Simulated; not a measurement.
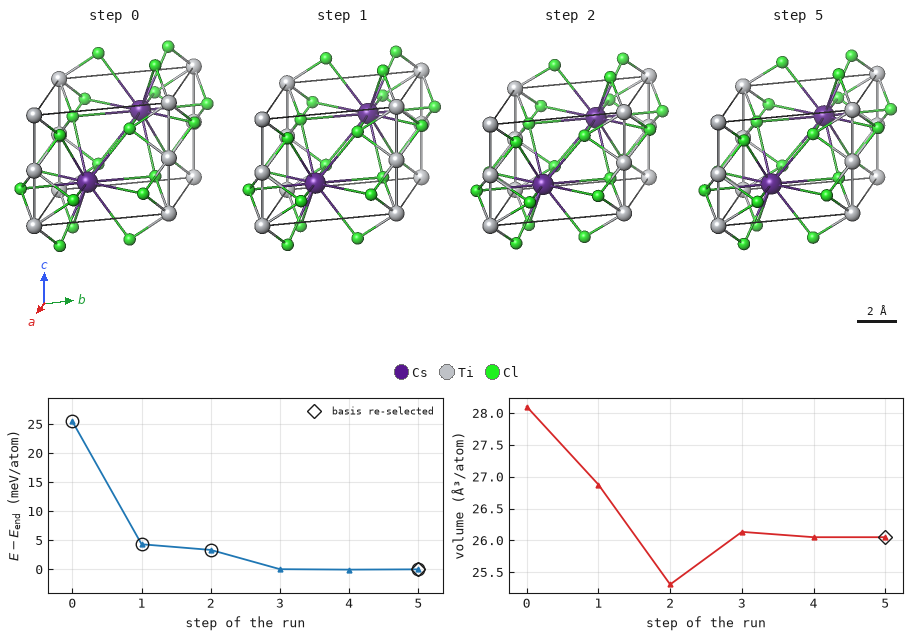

Frames of a relaxation of crystalline CsTiCl$_{3}$ (built on the database_194 type), marked on the history of the run. The picture is a ball-and-stick view of the cell of the calculation, seen slightly off an axis.

Case: structure listed in a database for this formula (P6_3/mmc, No. 194).

Method: DFT PBEsol, scalar-relativistic, plane waves, PAW. Settings: plane-wave cutoff 420 eV; k-point mesh 6 × 6 × 6; occupations gaussian; smearing width 0.1 eV; collinear spin; cell and atoms relaxed; force threshold 0.01 eV/Å; at most 80 steps.

What happens along the run?

After 4 accepted moves (5 points after the start) the energy has fallen by 25.5 meV per atom. The largest force component goes from 0.33 to 0.004 eV/Å. Pressure: −2.32 GPa at the start and −0.01 GPa at the end. At 1 point the geometry stayed and the basis and grid were re-selected for the new cell (energy shift of less than 0.05 meV per atom at most each time). The largest moves relative to the cell, 0.009 Å, are those of Cl atoms. Cs and Ti stay in place. The drawn cell changes as follows: a = b 7.401 → 7.371 Å (−0.4 %), c 5.924 → 5.536 Å (−6.5 %); the volume changes by −7.3 %. Some distances before and after: Ti–Ti 2.962 → 2.768 Å, Cl–Cs 3.699 → 3.534 Å, Cl–Ti 2.535 → 2.480 Å, Cl–Cs 3.701 → 3.686 Å. Bond angles that change, for instance: Ti–Cl–Ti 71.5° → 67.8°, Cs–Cl–Ti 91.1° → 94.5°, Cs–Cl–Cs 106.4° → 103.1°. The space group stays P6_3/mmc (No. 194). Energy changes below include the shifts from bases selected anew. From step 0 to 1: volume −4.4 %, energy −21.1 meV per atom. From step 1 to 2: Cl atoms move most (0.05 Å), volume −5.8 %, energy −1.0 meV per atom. From step 2 to 5: Cl atoms move most (0.02 Å), volume +2.9 %, energy −3.3 meV per atom.

Run time: the PBEsol cell relaxation behind this (10 atoms in its input) took 6.1 min of wall time on one thread of Arm Neoverse V2, with a peak memory of 0.97 GiB. The command was `dft run input.yaml --threads 1 --pin off --max-ram 2560MiB --backend cpu --events-out ev --progress --plain --runs-dir out`. The host was shared with other jobs. The program was a development build.
